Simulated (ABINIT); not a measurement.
**Run report: TiSi₂, optical-spectrum calculation (part 1 of 2)**

System: TiSi₂ (Immm, 3 atoms in the cell).
Method: Kohn-Sham DFT of a periodic cell, LDA, PseudoDojo NC SR LDA v0.4.1 standard, no spin polarisation (ABINIT 10.8.3).

The structure derives from a Materials Project entry.

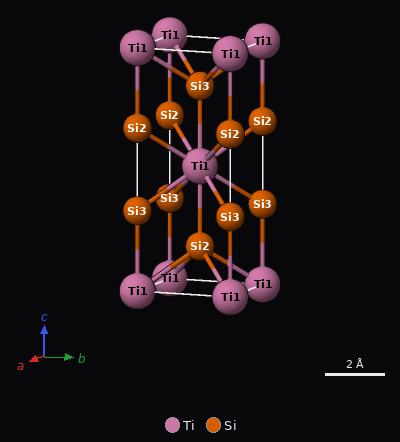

Figure 1. The input geometry (ball-and-stick view of the cell 2 times as large as that of the calculation, set on its symmetry axes, seen slightly off an axis; atoms are numbered from 1 in the order of the input). An atom can appear more than once, as a periodic image.

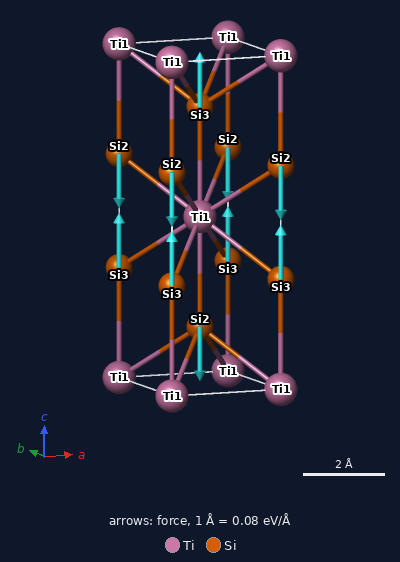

Figure 2. Forces on the atoms as teal arrows (ball-and-stick view of the cell 2 times as large as that of the calculation, set on its symmetry axes, seen slightly off an axis; atoms are numbered from 1 in the order of the input). The largest act on Si2, Si3 (0.11 eV/Å). The geometry is not a stationary point of this energy.

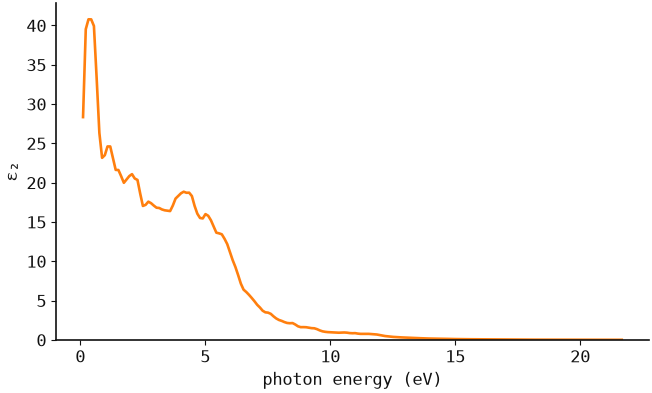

Figure 3. Imaginary part of the dielectric function (first component that the program prints). The highest peak, 40.8, lies at 0.33 eV.

The input that produced these results follows, with the program's output.

Input file
```
# Datasets
ndtset 3

# Pseudopotentials
pp_dirpath "./"
pseudos "Ti.upf, Si.upf"

# Structure
acell 3*1.0
rprim
    -2.7833246966     3.2354567898     7.9596832842
     2.7833246966    -3.2354567898     7.9596832842
     2.7833246966     3.2354567898    -7.9596832842
ntypat 2
znucl 22 14
natom 3
typat 1 2 2
chkprim 0
chksymtnons 0
tolsym 1.0e-6
xred
            0.0            0.0            0.0
   0.6700780000   0.6700780000            0.0
   0.3299220000   0.3299220000            0.0

# Plane-wave basis
ecut 35.0

# k points
ngkpt 12 12 12
nshiftk 1
shiftk 0.0 0.0 0.0
istwfk *1

# Exchange and correlation
ixc 7

# Bands and occupations
occopt 3
tsmear 0.05 eV

# SCF cycle
nstep 80

# Output
iomode 3
prteig 0
prtebands 0

# Dataset 1: ground state
nband1 14
tolvrs1 1.0e-12
prtden1 1
prtwf1 0
kptopt1 1

# Dataset 2: empty bands at fixed density
iscf2 -3
getden2 1
nband2 20
nbdbuf2 4
tolwfr2 1.0e-12
nstep2 120
prtden2 0
kptopt2 1

# Dataset 3: wave functions and velocity matrix elements in the full zone
optdriver3 8
wfk_task3 "wfk_optics_fullbz"
getwfk3 2
nband3 16
kptopt3 1
prtevk3 1
inclvkb3 2
```

File optic.abi
```
&FILES
 ddkfile_1 = 'runo_DS3_1_EVK.nc',
 ddkfile_2 = 'runo_DS3_2_EVK.nc',
 ddkfile_3 = 'runo_DS3_3_EVK.nc',
 wfkfile = 'runo_DS3_WFK.nc'
/
&PARAMETERS
 broadening = 0.005512,
 domega = 0.002,
 maxomega = 0.8,
 scissor = 0.000000,
 tolerance = 0.002
/
&COMPUTATIONS
 num_lin_comp = 3,
 lin_comp = 11,22,33,
 num_nonlin_comp = 0
/
```

Launch command:
```bash
mpirun --bind-to none -np 4 abinit run.abi > log 2>&1
optic optic.abi > optic.log 2>&1
```

What the program printed
```
.Version 10.8.3 of ABINIT
 DATASET    1 : space group Im m m (# 71); Bravais oI (body-center ortho.)
================================================================================
 Values of the parameters that define the memory need for DATASET  1.
     intxc =       0    ionmov =       0      iscf =       7    lmnmax =       6
     lnmax =       6     mgfft =      50  mpssoang =       3    mqgrid =    3001
     natom =       3  nloc_mem =       1    nspden =       1   nspinor =       1
    nsppol =       1      nsym =       8    n1xccc =    2501    ntypat =       2
    occopt =       3   xclevel =       1
       mpw =        2880          nfft =      125000          nkpt =         280
================================================================================
================================================================================

 DATASET    2 : space group Im m m (# 71); Bravais oI (body-center ortho.)
================================================================================
 Values of the parameters that define the memory need for DATASET  2.
     intxc =       0    ionmov =       0      iscf =      -3    lmnmax =       6
     lnmax =       6     mgfft =      50  mpssoang =       3    mqgrid =    3001
     natom =       3  nloc_mem =       1    nspden =       1   nspinor =       1
    nsppol =       1      nsym =       8    n1xccc =    2501    ntypat =       2
    occopt =       3   xclevel =       1
       mpw =        2880          nfft =      125000          nkpt =         280
================================================================================
================================================================================

 DATASET    3 : space group Im m m (# 71); Bravais oI (body-center ortho.)
================================================================================
 Values of the parameters that define the memory need for DATASET  3.
     intxc =       0    ionmov =       0      iscf =       7    lmnmax =       6
     lnmax =       6     mgfft =      50  mpssoang =       3    mqgrid =    3001
     natom =       3  nloc_mem =       1    nspden =       1   nspinor =       1
    nsppol =       1      nsym =       8    n1xccc =    2501    ntypat =       2
    occopt =       3   xclevel =       1
       mpw =        2880          nfft =      125000          nkpt =         280
================================================================================
================================================================================

--------------------------------------------------------------------------------
------------- Echo of variables that govern the present computation ------------
--------------------------------------------------------------------------------
 -outvars: echo values of preprocessed input variables --------
            acell      1.0000000000E+00  1.0000000000E+00  1.0000000000E+00 Bohr
              amu      4.78800000E+01  2.80855000E+01
          chkprim           0
      chksymtnons           0
             ecut      3.50000000E+01 Hartree
           getden1          0
           getden2          1
           getden3          0
           getwfk1          0
           getwfk2          0
           getwfk3          2
             iscf1          7
             iscf2         -3
             iscf3          7
                       outvar_i_n : Printing only first  50 k-points.
              ixc           7
           jdtset        1    2    3
                       outvar_i_n : Printing only first  50 k-points.
         kptrlatt       12    0    0      0   12    0      0    0   12
          kptrlen      6.67997927E+01
            natom           3
            nband1         14
            nband2         20
            nband3         16
           nbdbuf1          0
           nbdbuf2          4
           nbdbuf3          0
           ndtset           3
            ngfft          50      50      50
             nkpt         280
            nstep1         80
            nstep2        120
            nstep3         80
             nsym           8
           ntypat           2
                       prtocc : prtvol=0, do not print more k-points.
                       prtocc : prtvol=0, do not print more k-points.
                       prtocc : prtvol=0, do not print more k-points.
           occopt           3
        optdriver1          0
        optdriver2          0
        optdriver3          8
           prtden1          1
           prtden2          0
           prtden3          1
        prtebands           0
           prteig           0
           prtevk1          0
           prtevk2          0
           prtevk3          1
            prtwf1          0
            prtwf2          1
            prtwf3          1
            rprim     -2.7833246966E+00  3.2354567898E+00  7.9596832842E+00
                       2.7833246966E+00 -3.2354567898E+00  7.9596832842E+00
                       2.7833246966E+00  3.2354567898E+00 -7.9596832842E+00
          spgroup          71
           tolsym      1.00000000E-06
           tolvrs1     1.00000000E-12
           tolvrs2     0.00000000E+00
           tolvrs3     0.00000000E+00
           tolwfr1     0.00000000E+00
           tolwfr2     1.00000000E-12
           tolwfr3     0.00000000E+00
           tsmear      1.83746611E-03 Hartree
            typat      1  2  2
         wfk_task1          0
         wfk_task2          0
         wfk_task3          7
                       outvars : Printing only first  50 k-points.
           xangst      0.0000000000E+00  0.0000000000E+00  0.0000000000E+00
                      -1.2080267717E-17 -6.3620149563E-17  5.6448483011E+00
                       3.4326868002E-17 -3.2309970996E-17  2.7793176932E+00
            xcart      0.0000000000E+00  0.0000000000E+00  0.0000000000E+00
                      -2.2828397513E-17 -1.2022465876E-16  1.0667217311E+01
                       6.4868379283E-17 -6.1056996318E-17  5.2521492570E+00
             xred      0.0000000000E+00  0.0000000000E+00  0.0000000000E+00
                       6.7007800000E-01  6.7007800000E-01 -4.8317327559E-18
                       3.2992200000E-01  3.2992200000E-01  4.3131896167E-18
            znucl       22.00000   14.00000

================================================================================

 chkinp: Checking input parameters for consistency, jdtset=   1.

 chkinp: Checking input parameters for consistency, jdtset=   2.

 chkinp: Checking input parameters for consistency, jdtset=   3.

================================================================================
== DATASET  1 ==================================================================

--- !DatasetInfo
iteration_state: {dtset: 1, }
dimensions: {natom: 3, nkpt: 280, mband: 14, nsppol: 1, nspinor: 1, nspden: 1, mpw: 2880, }
cutoff_energies: {ecut:  35.0, pawecutdg:  -1.0, }
electrons: {nelect:   2.00000000E+01, charge:   0.00000000E+00, occopt:   3.00000000E+00, tsmear:   1.83746611E-03, }
meta: {optdriver: 0, ionmov: 0, optcell: 0, iscf: 7, paral_kgb: 0, }
...

 Exchange-correlation functional for the present dataset will be:
  LDA: Perdew-Wang 92 LSD fit to Ceperley-Alder data - ixc=7
  J.P.Perdew and Y.Wang, PRB 45, 13244 (1992)

 Real(R)+Recip(G) space primitive vectors, cartesian coordinates (Bohr,Bohr^-1):
 R(1)= -2.7833247  3.2354568  7.9596833  G(1)=  0.0000000  0.1545377  0.0628166
 R(2)=  2.7833247 -3.2354568  7.9596833  G(2)=  0.1796413  0.0000000  0.0628166
 R(3)=  2.7833247  3.2354568 -7.9596833  G(3)=  0.1796413  0.1545377  0.0000000
 Unit cell volume ucvol=  2.8671820E+02 bohr^3
 Angles (23,13,12)=  1.44101702E+02  1.38016520E+02  5.63996395E+01 degrees

 getcut: wavevector=  0.0000  0.0000  0.0000  ngfft=  50  50  50
         ecut(hartree)=     35.000   => boxcut(ratio)=   2.07960

--- Pseudopotential description ------------------------------------------------
- pspini: atom type   1  psp file is ./Ti.upf
  22.00000  12.00000  180309                  znucl, zion, pspdat
12 -1012 2 -1 1568                            pspcod,pspxc,lmax,lloc,mmax
     nproj     2     2     2

- pspini: atom type   2  psp file is ./Si.upf
  14.00000   4.00000  180309                  znucl, zion, pspdat
12 -1012 2 -1 1510                            pspcod,pspxc,lmax,lloc,mmax
     nproj     2     2     2

   5.63674225E+02                                ecore*ucvol(ha*bohr**3)
--------------------------------------------------------------------------------

================================================================================

--- !BeginCycle
iteration_state: {dtset: 1, }
solver: {iscf: 7, nstep: 80, nline: 4, wfoptalg: 0, }
tolerances: {tolvrs: 1.00E-12, }
...

     iter   Etot(hartree)      deltaE(h)  residm     vres2
 ETOT  1  -67.812497855909    -6.781E+01 1.013E-01 2.306E+02
 ETOT  2  -67.578022175363     2.345E-01 2.181E-01 3.992E+03
 ETOT  3  -67.902103221716    -3.241E-01 2.367E-02 2.430E+02
 ETOT  4  -67.923421906558    -2.132E-02 1.478E-02 3.308E+00
 ETOT  5  -67.923771369312    -3.495E-04 5.201E-03 6.456E-03
 ETOT  6  -67.923780504171    -9.135E-06 8.062E-03 9.148E-03
 ETOT  7  -67.923781998596    -1.494E-06 4.837E-03 1.965E-03
 ETOT  8  -67.923782195639    -1.970E-07 6.405E-03 7.396E-04
 ETOT  9  -67.923782266264    -7.063E-08 2.113E-03 6.170E-05
 ETOT 10  -67.923782273942    -7.678E-09 3.399E-03 6.791E-07
 ETOT 11  -67.923782274495    -5.531E-10 1.216E-03 2.828E-07
 ETOT 12  -67.923782274622    -1.262E-10 2.985E-03 7.932E-09
 ETOT 13  -67.923782274640    -1.859E-11 1.062E-03 2.694E-09
 ETOT 14  -67.923782274646    -5.798E-12 2.395E-03 1.439E-11
 ETOT 15  -67.923782274648    -1.990E-12 8.447E-04 1.084E-13

 At SCF step   15       vres2   =  1.08E-13 < tolvrs=  1.00E-12 =>converged.

 Cartesian components of stress tensor (hartree/bohr^3)
  sigma(1 1)=  2.14104001E-04  sigma(3 2)=  0.00000000E+00
  sigma(2 2)=  2.45847828E-04  sigma(3 1)=  0.00000000E+00
  sigma(3 3)=  2.64740189E-04  sigma(2 1)=  0.00000000E+00
```
